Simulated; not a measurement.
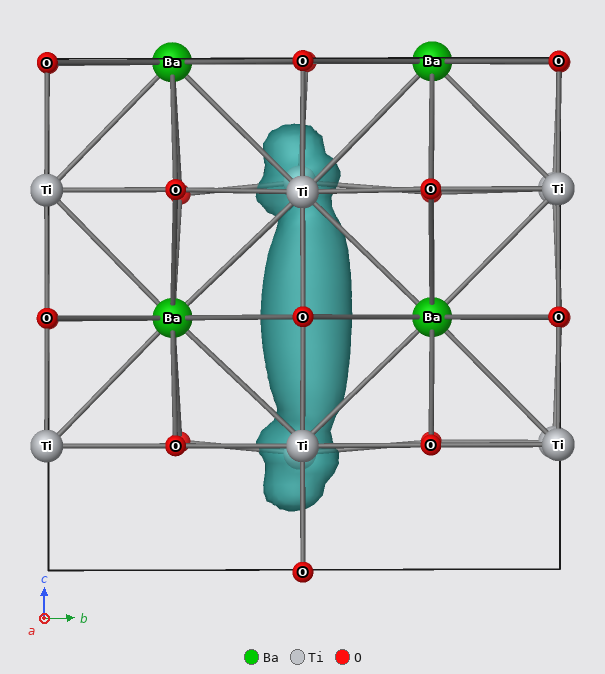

*An oxygen vacancy in BaTiO3 (40-site supercell, charge +1 at the neutral defect's positions). Spin density (up less down): teal surfaces at +0.03, none at −0.03 e/Å³, in the supercell (defect at the centre) seen along the a axis.*

Host space group R3m; k mesh 3×3×3, Gaussian smearing of 0.05 eV; spin-polarised; the charge is compensated by a uniform background, with no correction for the cell's size. Periodic copies of the defect are only 8.0 Å apart, so its states may overlap. The defect started at one place with small seeded moments; other sites and spin states weren't tried.

These are results of DFT PBE, scalar-relativistic, plane waves, PAW, not measurements.

In a PAW calculation such maps are meaningful between the atoms, not at the nuclei.

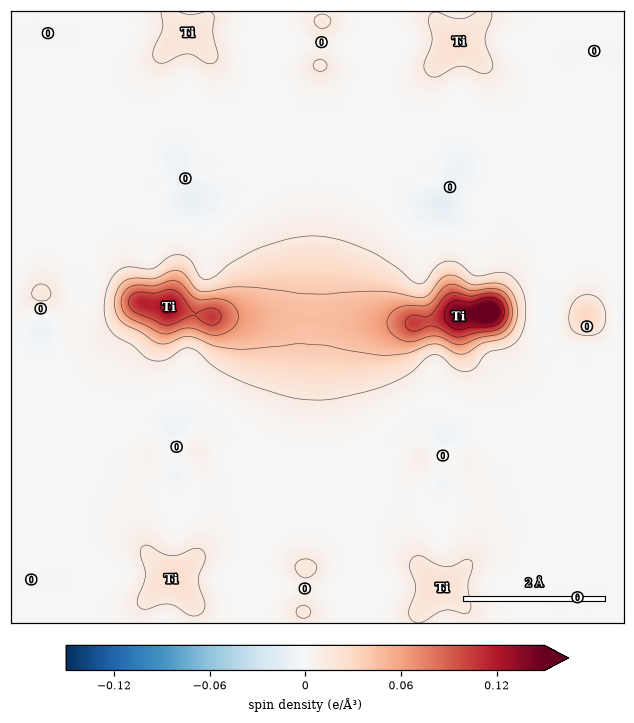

The same field as a map on a plane through the defect site (centre) and two of its neighbours; periodic copies of the defect may show near the edges.

How large is the moment, and where does it sit?

The supercell carries 0.8 μB, not a whole number, so levels are partly filled under the smearing. The unpaired spin has much of its density in the empty site itself. Atomic cells share that density out among the neighbours: about 80 % lies on the 14 atoms within 3.0 Å of the site, out of 39. The largest shares are on one Ti atom 2.1 Å from the site (25 %), one Ti atom 2.2 Å from the site (20 %) and three Ba atoms 2.8 Å from the site (15 % together).

Cost: 3 timed runs behind this (inputs of 39 to 40 atoms) took 31 s to 49 min of wall time each, on 4 threads of Arm Neoverse N1. Launch command: `dft run input.yaml --threads 4 --pin off --max-ram 10240MiB --backend cpu --events-out ev --progress --plain --runs-dir out`. The hosts were shared, and the program was a development build.
